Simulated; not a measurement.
Start from this file.

```xyz
4
Lattice="4.1704 0.0000 0.0000 -2.0852 3.6117 0.0000 0.0000 0.0000 6.8440" Properties=species:S:1:pos:R:3 pbc="T T T"
In    2.0852    1.2039    3.4236
In    0.0000    2.4078    0.0016
P     2.0852    1.2039    5.9869
P     0.0000    2.4078    2.5649
```

> Summarise the structure in words.

Chemical formula InP. It is primitive hexagonal, space group P6_3mc (No. 186). Type of structure: wurtzite. Content of the cell: 2 In, 2 P (Z = 2). The polyhedra are InP4 tetrahedra; they share corners. Each In atom has four P in a tetrahedral arrangement at 2.56 Å around it. P is coordinated by four In in a tetrahedral arrangement at 2.56 Å. The bonds build a three-dimensional framework.

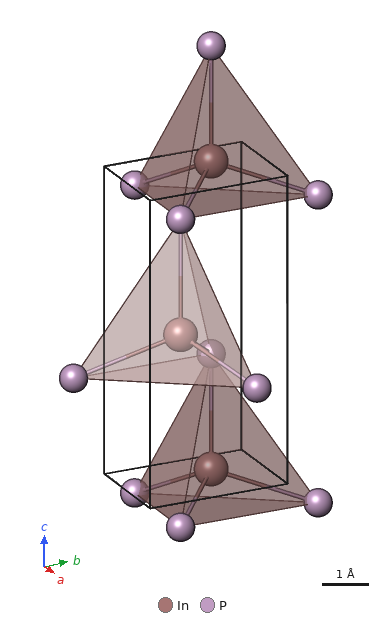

This polyhedral model is shown slightly off an axis. The conventional unit cell is outlined; an atom on or near a face, edge or corner is repeated at each equivalent position. A few atoms beyond the faces are included. Colours: indium brown, phosphorus pink.

The structure was taken from a structure listed in the Materials Project. Earlier steps of the study may have refined or changed the cell and positions. The program was used for an electronic-structure calculation on it.

Timing: a run of the r2SCAN single point behind this (4 atoms in its input) took 3.6 min on one thread of AMD EPYC 7571, with a peak memory of 0.69 GiB. Command: `dft run input.yaml --threads 1 --pin off --max-ram 2560MiB --backend cpu --events-out ev --progress --plain --runs-dir out`. The host was shared, and the program was a development build.
